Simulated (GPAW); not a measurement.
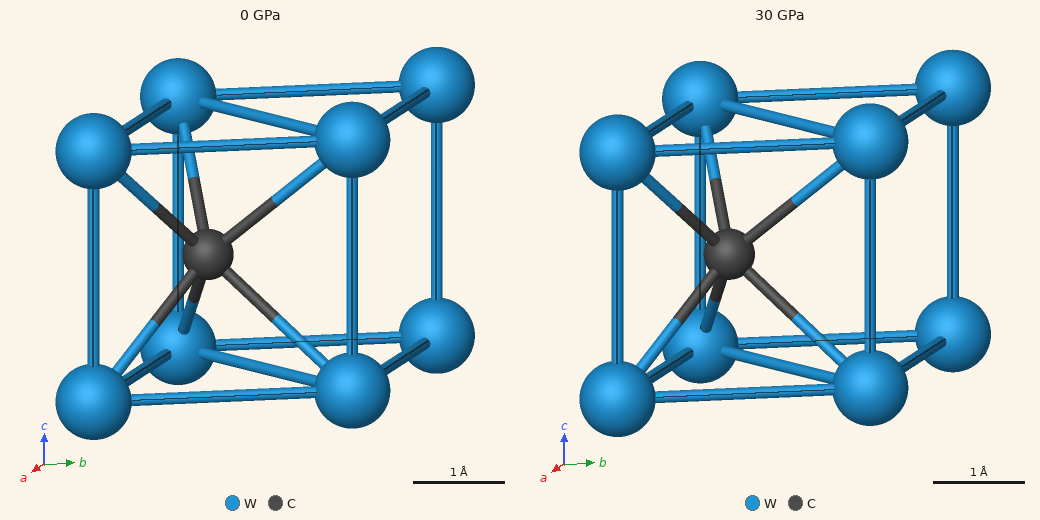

WC, tungsten carbide (WC) type, space group P-6m2 (No. 187), relaxed (cell and atoms) under a series of hydrostatic pressures; the conventional cell is drawn at the lowest and the highest, to one scale (sticks follow a distance rule). The start was a structure as deposited in the Crystallography Open Database.

Alike in all runs: GPAW 26.7.0; functional PBEsol; potentials PAW data sets generated in the run's folder for this functional; cutoff 800 eV; k mesh 8 × 8 × 7 on the run's cell of 2 atoms; occupations fermi-dirac, width 0.05 eV; no spin polarisation; no spin-orbit coupling.

| pressure (GPa) | volume (Å³/atom) | a (Å) | c (Å) |
| --- | --- | --- | --- |
| 0.0 | 10.273 | 2.898 | 2.824 |
| 2.0 | 10.223 | 2.893 | 2.820 |
| 5.0 | 10.152 | 2.886 | 2.814 |
| 9.9 | ? | ? | ? |
| 19.9 | 9.828 | 2.852 | 2.790 |
| 29.9 | 9.636 | 2.832 | 2.775 |

**What equation of state do the given rows imply, and what volume does it predict for the missing row?**

The fit gives V0 = 10.27 Å³/atom, B0 = 409 GPa and B0′ = 4.2, which puts the volume at 9.9 GPa at 10.04 Å³/atom. The run gave volume 10.038 Å³/atom; a 2.874 Å; c 2.806 Å.

**Which axis yields most up to 30 GPa?**

The a axis: a −2.3 %, c −1.7 %, against −6.2 % in volume.

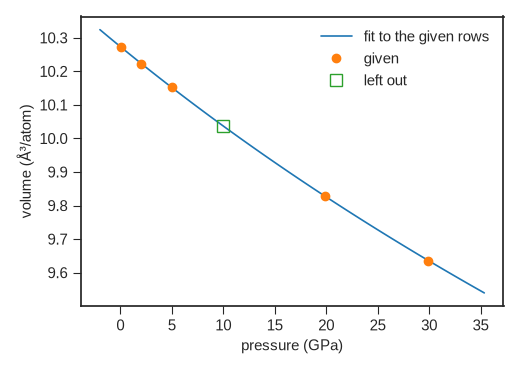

Volume against pressure, with the fit. The structure was kept in its own symmetry, so a change to another phase within this range wouldn't be seen.

Caveat: later steps reuse the first step's grids; spin-orbit coupling is left out, which matters for W, if less for volumes and forces than for levels.

Time and hardware: 6 timed runs behind this (PBEsol cell relaxation; inputs of 2 atoms) needed 29 to 51 s of wall time each (median 39 s), on one thread of Arm Neoverse V2. The hosts were shared, so the times are rough.
